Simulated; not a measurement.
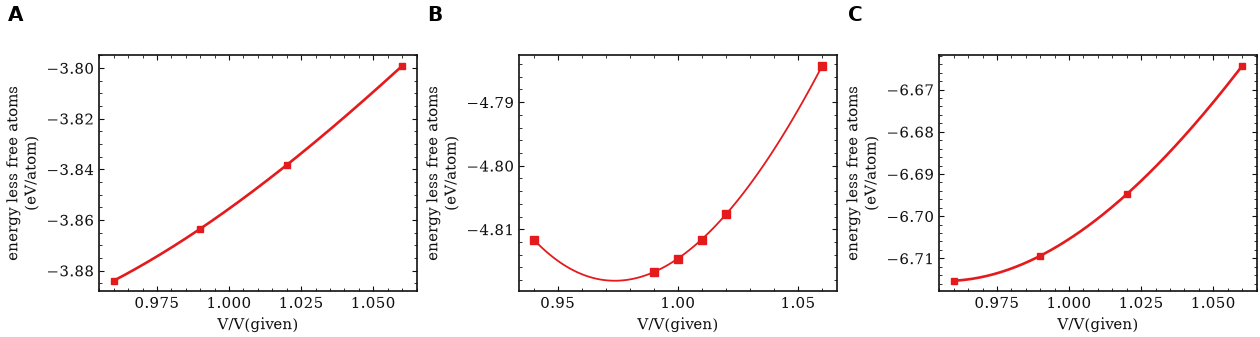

Each panel shows the energy less free atoms against V/V(given) for one of these solids: CuCl, F-43m (No. 216), 19.9 Å³/atom; GaAs, F-43m (No. 216), 22.6 Å³/atom; SrO, Fm-3m (No. 225), 17.0 Å³/atom.

Calculation: periodic Kohn-Sham DFT of a crystal at fixed atoms, scaled to the stated factor times the given cell; pressure positive in compression, energy less spherical unpolarised free atoms. Level: LDA.

**Match the panels to the solids.**

A is CuCl (energy less free atoms from −3.8840 eV/atom to −3.7992 eV/atom); B is GaAs (energy less free atoms from −4.8167 eV/atom to −4.7843 eV/atom, V0 22 Å³/atom, B0 73.6 GPa); C is SrO (energy less free atoms from −6.7153 eV/atom to −6.6644 eV/atom).

For CuCl, limits of the calculation: small gap, it may come from the mesh; the volumes run don't bracket the minimum of the energy, so any equilibrium value is extrapolated.

For GaAs, limits of the calculation: small gap, it may come from the mesh.

For SrO, limits of the calculation: the volumes run don't bracket the minimum of the energy, so any equilibrium value is extrapolated.

Run times: 14 timed runs behind this (inputs of 2 atoms) took 5.4 to 19 s of wall time each (median 14 s), on one thread of Intel Xeon 6975P-C (Granite Rapids) or Intel Xeon Platinum 8488C (Sapphire Rapids). The hosts were shared, so the times are rough. The program was a development build.
